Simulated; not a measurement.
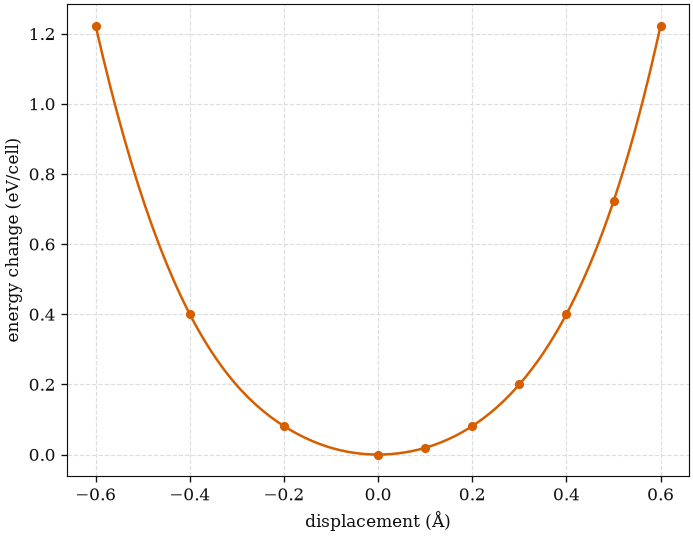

Caption: Energy change against displacement for CaO, space group Fm-3m (No. 225).

The points at displacement −0.4, 0.2 and 0.6 follow from computed ones by symmetry.

The energy rises on both sides of the starting structure, which is therefore the lowest of these points. The energy change is 1.22 eV/cell at displacement −0.6 Å and 1.22 eV/cell at 0.6 Å; the lowest computed point is at displacement 0.0 Å (0.00 eV/cell). The harmonic force constant k (E = k x²/2 near the start) is 3.77 eV/Å².

Computed with an electronic-structure code: one atom of a crystal moved along a line, all else fixed, by plane-wave density functional theory with PAW datasets, free energies less that of the undisturbed cell; scalar-relativistic. Level: LDA, no spin polarisation.

```
       setting                              value
   wave cutoff                             420 eV
        k mesh                              6×6×6
   occupations                           Gaussian
smearing width                            0.05 eV
       k shift             (0, 0, 0) (mesh steps)
         start                           as given
    moved atom                                  5
     direction  (0, 0, 1) (Cartesian unit vector)
```

Starting cell:
```xyz
8
Lattice="4.8980 0.0000 0.0000 0.0000 -4.8980 0.0000 0.0000 0.0000 -4.8980" Properties=species:S:1:pos:R:3 pbc="T T T"
Ca    0.0000   -2.4490   -2.4490
Ca    2.4490    0.0000   -2.4490
Ca    2.4490   -2.4490    0.0000
Ca    0.0000    0.0000    0.0000
O     2.4490    0.0000    0.0000
O     0.0000   -2.4490    0.0000
O     0.0000    0.0000   -2.4490
O     2.4490   -2.4490   -2.4490
```

Caveats: reference crystal is not relaxed.

Run times: 7 of the runs behind this (LDA single point; inputs of 8 atoms) needed 7.1 to 16 s of wall time each (median 15 s), on 2 threads (processor not recorded). Launch command: `dft run input.yaml --threads 2 --pin off --max-ram 2560MiB --backend cpu --events-out ev --progress --plain --runs-dir out`. The program was a development build.
